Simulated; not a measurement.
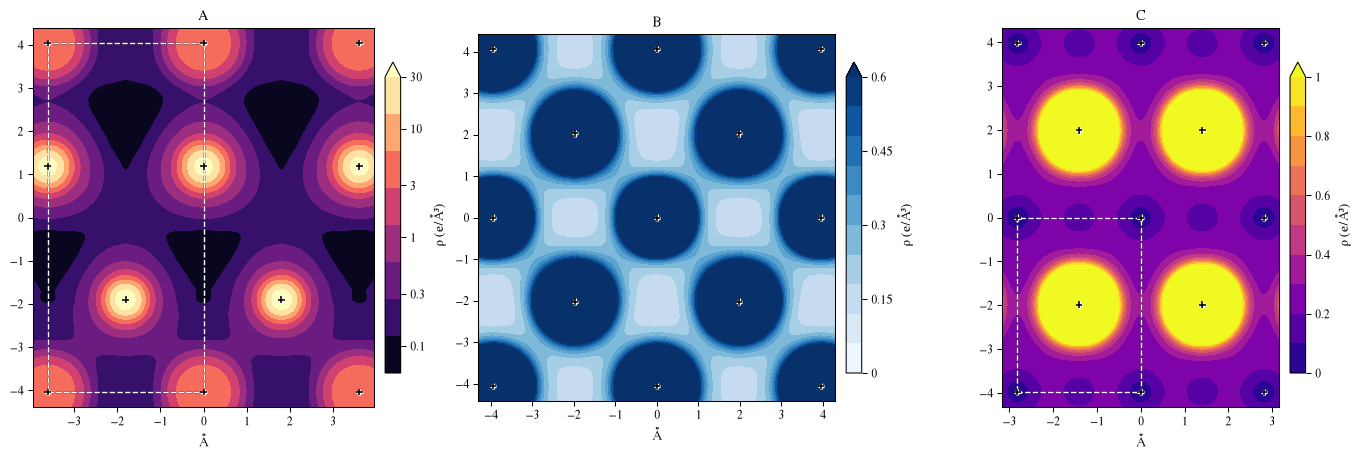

The valence pseudo-density of 3 systems, each on a plane through atoms (crosses mark nuclei in the plane).

Computed with an electronic-structure code, DFT PBEsol, scalar-relativistic, plane waves, PAW.

System 1: NbPd$_{3}$, the (100) plane of the conventional cell. Space group I4/mmm; changed on purpose from its base cell (volume × 1.06, shape and atoms relaxed); computed pressure about −11 GPa in this cell; computed without spin polarisation.

System 2: BePd, the (11̄0) plane of the conventional cell. Space group Pm-3m; computed pressure about −3 GPa in this cell.

```
Be Pd
1.0
     2.81283    0.00000    0.00000
     0.00000    2.81283    0.00000
     0.00000    0.00000    2.81283
Be Pd
1 1
Direct
  0.00000 0.00000 0.00000
  0.50000 0.50000 0.50000
```

System 3: ZrGeSe, the (010) plane of the conventional cell. Space group P4/nmm; changed on purpose from its base cell (volume × 0.94, shape and atoms relaxed); computed pressure about 8 GPa in this cell.

```
Zr Ge Se
1.0
     3.60843    0.00000    0.00000
     0.00000    3.60843    0.00000
     0.00000    0.00000    8.08607
Zr Ge Se
2 2 2
Direct
  0.00000 0.50000 0.26455
  0.50000 0.00000 0.73545
  0.00000 0.00000 0.00000
  0.50000 0.50000 0.00000
  0.00000 0.50000 0.61831
  0.50000 0.00000 0.38169
```

Which map belongs to which system?

Answer. Panel A is system 3, ZrGeSe: the plane holds Zr, Ge and Se. Zr–Ge (2.80 Å): ρ is about 0.31 e/Å³ halfway. Panel B is system 1, NbPd$_{3}$: the plane holds Nb and Pd. Panel C is system 2, BePd: the plane holds Be and Pd. Be–Pd (2.44 Å): the density is about 0.37 e/Å³ at the midpoint.

Time and hardware: 3 timed runs behind this (inputs of 2 to 6 atoms) took 9.9 s to 2 min of wall time each, on one thread of Arm Neoverse V1. Launch command: `dft run input.yaml --threads 1 --pin off --max-ram 2560MiB --backend cpu --events-out ev --progress --plain --runs-dir out`. The hosts were shared with other jobs. The program was a development build.
